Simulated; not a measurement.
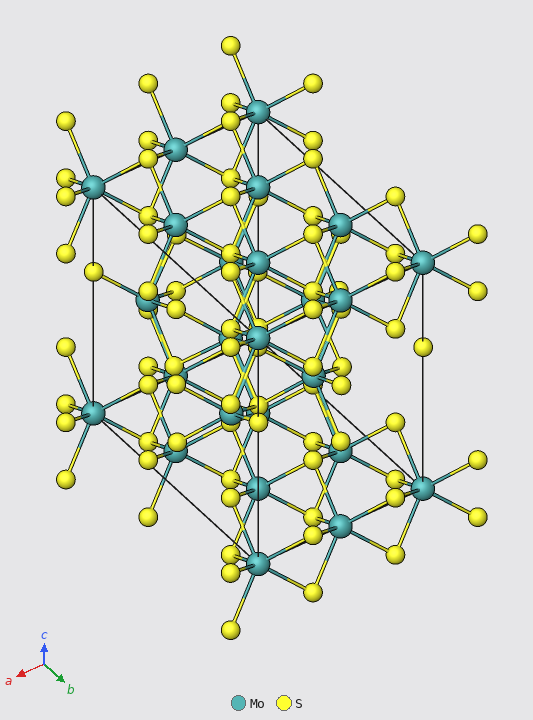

Crystal structure, ball-and-stick style, seen along [111]. The frame is the cell (the run's own, in a reduced setting); atoms at its boundary are shown with their periodic copies. Some neighbours outside the box are added.

Size of the cell: a = 6.34 Å, b = 8.38 Å, c = 12.32 Å, α = 90.00°, β = 90.00°, γ = 100.89°.

Bonds shown: Mo–S up to 3.02 Å (cut-off distances).

The composition is Mo₁₂S₂₃.

What is S bonded to?

Answer. Three Mo in a trigonal pyramidal arrangement at about 2.4 Å.

What kind of network do the bonds form?

Answer. The bonds build MoS2 and Mo6S11 layers parallel to (001).

The model was built from a structure as deposited in the Crystallography Open Database, repeated into a supercell with a point defect put in. The atoms were relaxed in a fixed cell with the program, DFT, PBE, plane-wave PAW, scalar-relativistic.

Timing: the run behind this (35 atoms in its input) took 14 min (wall time) on 4 threads of Arm Neoverse V2, with a peak memory of 4.6 GiB. The host was shared, so the time is rough. The program was a development build.
